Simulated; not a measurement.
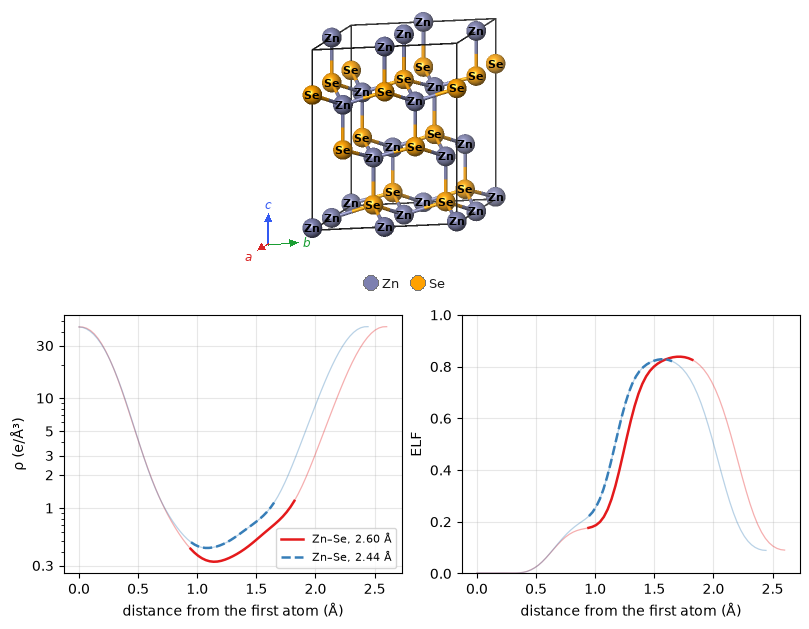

Figure. ZnSe. Valence charge density (pseudo) and ELF along straight lines between neighbouring atoms. Thin, pale parts lie inside the atomic spheres. The structure is drawn too.

Space group R3m; changed on purpose from its base cell (atom 1 (Zn) moved -0.120 A towards its neighbour atom 5 (Se) at 2.482 A); not relaxed (largest force 0.5 eV/Å).

Computed with an electronic-structure code, DFT PBE, scalar-relativistic, plane waves, PAW.

Core electrons are frozen (PAW), and the valence fields are smoothed inside the atomic spheres.

Input file:

```
crystal:
  lattice:
    - [5.7318402827, 0.0, 0.0]
    - [0.0, -5.7318402827, 0.0]
    - [0.0, 0.0, -5.7318402827]
  atoms:
    - { symbol: Zn, position: [0.0120872231, 0.0120872231, 0.0120872231] }
    - { symbol: Zn, position: [0.5, 0.5, 0.0] }
    - { symbol: Zn, position: [0.5, 0.0, 0.5] }
    - { symbol: Zn, position: [0.0, 0.5, 0.5] }
    - { symbol: Se, position: [0.75, 0.75, 0.75] }
    - { symbol: Se, position: [0.25, 0.25, 0.75] }
    - { symbol: Se, position: [0.25, 0.75, 0.25] }
    - { symbol: Se, position: [0.75, 0.25, 0.25] }
basis:
  ecutwfc: 420
kpoints:
  mp_grid: { grid: [6, 6, 6] }
hamiltonian:
  xc: pbe
scf:
  occupations: { method: gaussian, width: 0.05 }
output:
  forces: true
  stress: true
  eigenvalues: true
  write_density: true
  write_potential: true
  elf: true
  volumetric_format: npy
```

Launched as:

```sh
dft run input.yaml --threads 1 --pin off --max-ram 2560MiB --backend cpu --events-out ev --progress --plain --runs-dir out
```

Below, planes, directions and counts refer to the conventional cell (a = 8.11 Å, b = 8.11 Å, c = 9.93 Å, α = 90.00°, β = 90.00°, γ = 120.00°).

Compare the contacts.

Zn–Se (2.60 Å): ρ is about 0.36 e/Å³ halfway, with its minimum of 0.32 e/Å³ about 1.1 Å from Zn; the ELF is about 0.60 at the midpoint.
Zn–Se (2.44 Å): the density is about 0.47 e/Å³ at the midpoint; the ELF is about 0.60 at the midpoint.

Cost: the PBE single point behind this (8 atoms in its input) took 14 s of wall time on one thread of AMD EPYC 9R45 (Zen 5), with a peak memory of 0.63 GiB. The host was shared, so the time is rough. The program was a development build.
